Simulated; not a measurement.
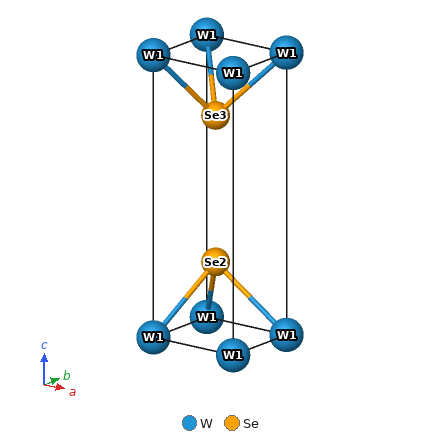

The system is WSe₂ (P-6m2, No. 187; 3 atoms in the cell); the picture shows the reference structure. 
- The energy is mapped over a free internal coordinate and the cell.
- Coordinates scanned: (1) shift of Se2 along [0 0 1] of the conventional cell, Cartesian (0 0 1), its symmetry partners moved as symmetry demands (measured in the relaxed cell); (2) c/a of the conventional cell at fixed volume.
- Nothing is relaxed (all other coordinates fixed).
- The grid has 7 × 7 points.
- Points are written as (first, second).
- All energies are given in meV/atom relative to the lowest grid point.
- The band gap closes in part of the range.
- Theory: DFT PBE+D3(BJ), scalar-relativistic, plane waves, PAW. Settings: cutoff 420 eV, k-mesh 9×9×4 in the order of the run's cell vectors, gaussian smearing 0.05 eV, no spin polarisation.

Its coordinates:

```xyz
3
Lattice="3.2790 0.0000 0.0000 -1.6395 2.8397 0.0000 0.0000 0.0000 7.0056" Properties=species:S:1:pos:R:3 pbc="T T T"
W     0.0000    0.0000    0.0000
Se    0.0000    1.8931    1.6852
Se    0.0000    1.8931    5.3204
```

The input of one point:

```yaml
crystal:
  lattice:
    - [3.2789854936, 0.0, 0.0]
    - [-1.6394927468, 2.8396847361, 0.0]
    - [0.0, 0.0, 7.0056191088]
  atoms:
    - { symbol: W, position: [0.0, 0.0, 0.0] }
    - { symbol: Se, position: [0.3333333333, 0.6666666667, 0.2405528385] }
    - { symbol: Se, position: [0.3333333333, 0.6666666667, 0.7594471615] }
basis:
  ecutwfc: 420
kpoints:
  mp_grid: { grid: [9, 9, 4] }
hamiltonian:
  xc: pbe
  pseudopotentials: { kind: paw, paw: { folder: soft_1 } }
  dispersion: d3bj
scf:
  occupations: { method: gaussian, width: 0.05 }
output:
  forces: true
  stress: true
  eigenvalues: true
```

Range: shift of Se2 along [0 0 1] of the conventional cell, Cartesian (0 0 1), its symmetry partners moved as symmetry demands (measured in the relaxed cell) from −0.250 to 0.250 Å; c/a of the conventional cell at fixed volume from 1.859 to 2.414.

### What will the energy surface look like?

The lowest grid point is at (0.000 Å, 2.137). No other kind of well shows on this grid. The highest grid point, (−0.250 Å, 1.859), lies 805 meV/atom above the lowest. Round the minimum the valley is strongly tilted: raising the first coordinate shifts the best value of the second coordinate downwards (coupling k₁₂/√(k₁₁k₂₂) about 0.6).

```csv
"second ↓, first →",−0.250,−0.167,−0.083,0.000,0.083,0.167,0.250
2.414,301,120,63,103,220,394,601
2.322,334,123,35,47,138,291,489
2.229,388,146,29,12,77,207,389
2.137,463,192,45,0,39,147,311
2.044,556,261,85,13,27,113,259
1.951,673,354,154,55,44,109,238
1.859,805,473,250,129,95,140,255
```

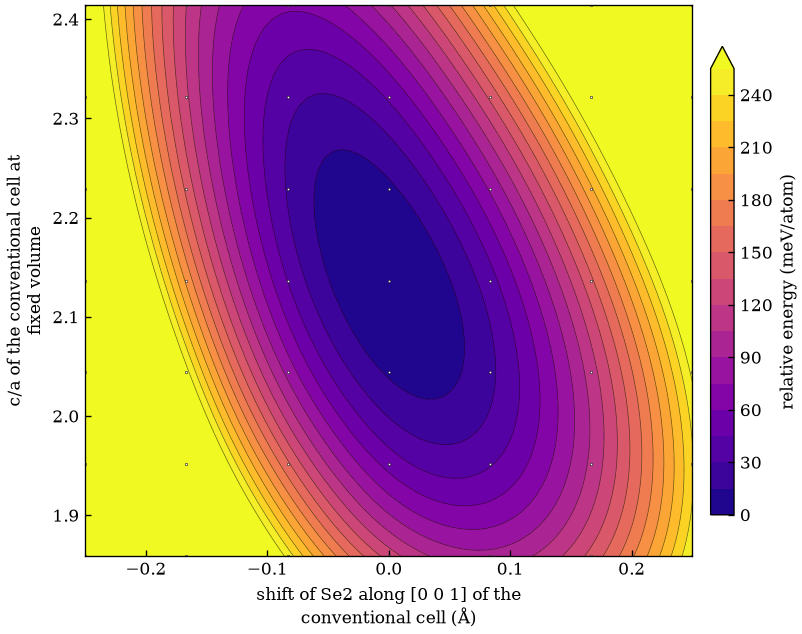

The picture shows filled contours, dots at the grid points, one colour for all values above the top of the scale. Between grid points the surface is interpolated.

Each point was launched as `dft run input.yaml --threads 1 --pin off --max-ram 2048MiB --backend cpu --events-out ev --progress --plain --runs-dir out`. Time for the 49 points that were run: 9.8 min on 1 thread of Arm Neoverse N1, on a shared host.
